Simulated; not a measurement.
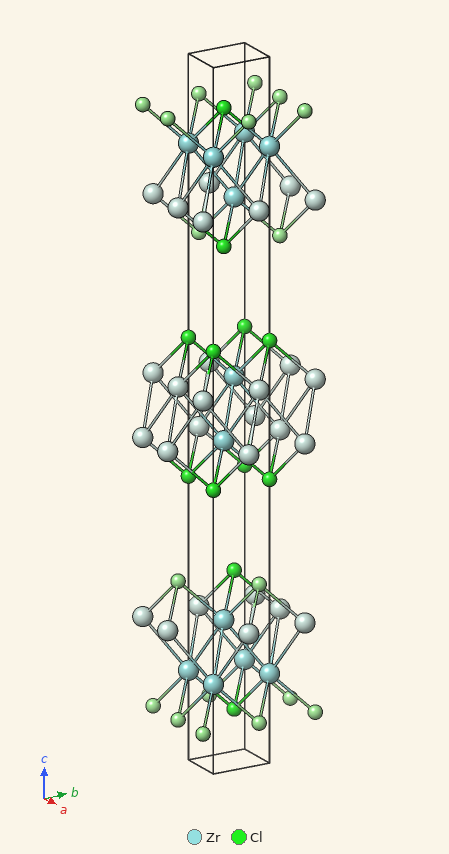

Drawn in the ball-and-stick manner and seen slightly off an axis. The edges of the conventional unit cell are marked. Bonded atoms from the next cells complete the picture, in fainter colours.

ZrCl, space group R-3m (No. 166), a = 3.448 Å, b = 3.448 Å, c = 29.808 Å, α = 90.00°, β = 90.00°, γ = 120.00°. Its origin is a structure as deposited in the Crystallography Open Database. Earlier steps of the study may have refined or changed the cell and positions. It was the input of a calculation with the program.

This one geometry was computed with an electronic-structure code (DFT, plane waves, PAW) at three levels of theory: PBEsol, PBE and r2SCAN.

Which level gives the highest pressure at this volume, and what does that say about its equilibrium volume?

Highest: PBE (0.0 GPa) and r2SCAN (-0.5 GPa), which points to the largest equilibrium volume. Lowest, with the smallest volume: PBEsol (-2.9 GPa). Levels within 0.5 GPa of each other can't be told apart.

How does the band gap change with the level of theory?

All levels give a metal.

Collect the results in a table.

| level | cutoff (eV) | k-mesh of the run's cell | gap (eV) | pressure (GPa) |
| --- | --- | --- | --- | --- |
| PBEsol | 420 | 18×18×18 | metal | -2.9 |
| PBE | 420 | 18×18×18 | metal | 0.0 |
| r2SCAN | 500 | 18×18×18 | metal | -0.5 |

Gaps are taken on the k-mesh or band path of each run.

Wall time of the runs with 4 atoms in the input: PBEsol single point, 2 min; PBE single point, 2 min; r2SCAN single point, 3.3 min. They ran on one thread of Intel Xeon 6975P-C (Granite Rapids). The times give a sense of scale, and aren't a controlled comparison. The hosts were shared with other jobs. The program was a development build.
